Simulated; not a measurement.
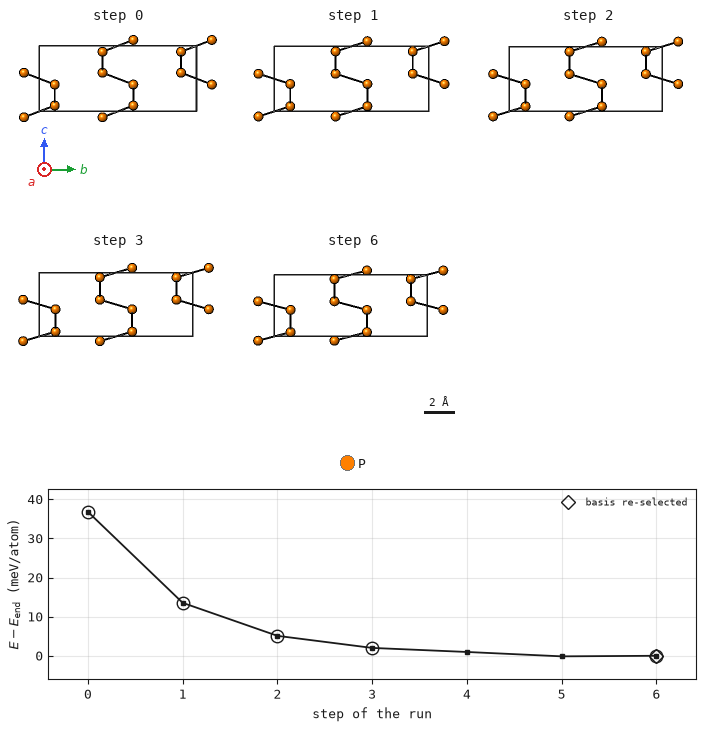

Frames of a relaxation of solid P (set up in Cmce) (coarse preliminary run), marked on the history of the run. Style: ball-and-stick. Shown: the conventional cell (2 times the calculation's cell), along the a axis. Lengths and directions refer to the drawn axes.

All numbers below come from DFT PBEsol, scalar-relativistic, plane waves, PAW.

Input
```yaml
crystal:
  lattice:
    - [1.655, -5.25, 0.0]
    - [1.655, 5.25, 0.0]
    - [0.0, 0.0, 4.38]
  atoms:
    - { symbol: P, position: [0.098, 0.902, 0.91] }
    - { symbol: P, position: [0.598, 0.402, 0.59] }
    - { symbol: P, position: [0.902, 0.098, 0.09] }
    - { symbol: P, position: [0.402, 0.598, 0.41] }
basis:
  ecutwfc: 420
kpoints:
  mp_grid: { grid: [6, 6, 4] }
hamiltonian:
  xc: pbesol
scf:
  occupations: { method: gaussian, width: 0.1 }
output:
  forces: true
  stress: true
  eigenvalues: true
relax:
  adjacent_minimum: "off"
  f_tol: 0.05
  max_steps: 80
  cell: { stress_tol: 0.5 }
```

Command:
```bash
dft run input.yaml --threads 1 --pin off --max-ram 2560MiB --backend cpu --events-out ev --progress --plain --runs-dir out
```

Question: Describe the path.

Answer: The largest moves relative to the cell, 0.12 Å, are those of P1, P2, P3 and P4. P4 goes along [0 1 2]. The volume changes by −7.5 %, with a 3.310 → 3.353 Å (+1.3 %), b 10.500 → 10.206 Å (−2.8 %), c 4.380 → 4.115 Å (−6.0 %). Near-neighbour distances that change, for instance: P1–P2 2.169 → 2.238 Å, P1–P3 2.204 → 2.246 Å. Bond angles that change, for instance: P2–P1–P3 103.4° → 99.8°, P2–P1–P2 99.5° → 97.0°. The space group stays Cmce (No. 64). The energy falls by 36.8 meV per atom in 5 accepted moves (6 points after the start). Largest force component: 0.82 eV/Å at the start, 0.0091 eV/Å at the end. Pressure: 3.35 GPa at the start and −0.05 GPa at the end. The SCF was repeated once at an unchanged geometry on a basis and grid sized afresh for the cell, which shifted the energy by 0.1 meV per atom at most. Energy changes below include the shifts from bases selected anew. From step 0 to 1: P atoms move most (0.07 Å), volume −5.0 %, energy −23.2 meV per atom. From step 1 to 2: P atoms move most (0.03 Å), volume +1.5 %, energy −8.4 meV per atom. From step 2 to 3: volume −1.3 %, energy −3.1 meV per atom. From step 3 to 6: P atoms move most (0.02 Å), volume −2.8 %, energy −2.0 meV per atom.

A run of the PBEsol cell relaxation behind this (4 atoms in its input) took 10 s on one thread of Intel Xeon 6975P-C (Granite Rapids), with a peak memory of 0.42 GiB. The host was shared, so the time is rough. The program was a development build.
